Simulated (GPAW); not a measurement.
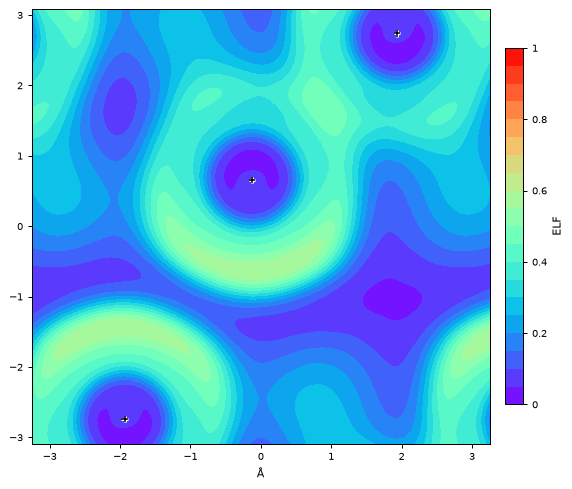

The electron localisation function on a plane through atoms (crosses mark nuclei in the plane).

Theory: Kohn-Sham DFT of a periodic cell, PBE, GPAW PAW data sets (gpaw-data 1.2.1) (GPAW 26.7.0).

Candidates:
A. Cr, a = 2.35 Å, b = 2.54 Å, c = 2.54 Å, α = 110.17°, β = 111.20°, γ = 105.10°. Space group P-1; computed pressure about −8 GPa in this cell; spin-polarised.
B. As, a = 2.58 Å, b = 2.60 Å, c = 3.00 Å, α = 93.49°, β = 103.16°, γ = 101.27°. Space group P-1; a cell that goes back to a database of computed crystals (as listed there, or changed since), not necessarily the ambient phase; computed pressure about 8 GPa in this cell.
C. Sb, a = 5.81 Å, b = 3.35 Å, c = 5.81 Å, α = 90.00°, β = 109.47°, γ = 90.00°. Space group P-1; a cell that goes back to a database of computed crystals (as listed there, or changed since), not necessarily the ambient phase; not relaxed (largest force 1.9 eV/Å); computed pressure about 13 GPa in this cell.

### Which system is this?

Candidate C: Sb on the (010) plane of the standardised cell, which holds Sb. Sb–Sb (2.93 Å): the ELF is about 0.50 at the midpoint.

Cost: 3 timed runs behind this (PBE single point) needed 36 s to 2.1 min of wall time each, on one thread of various Arm Neoverse and Intel Xeon processors. The hosts were shared with other jobs, which can slow a run.
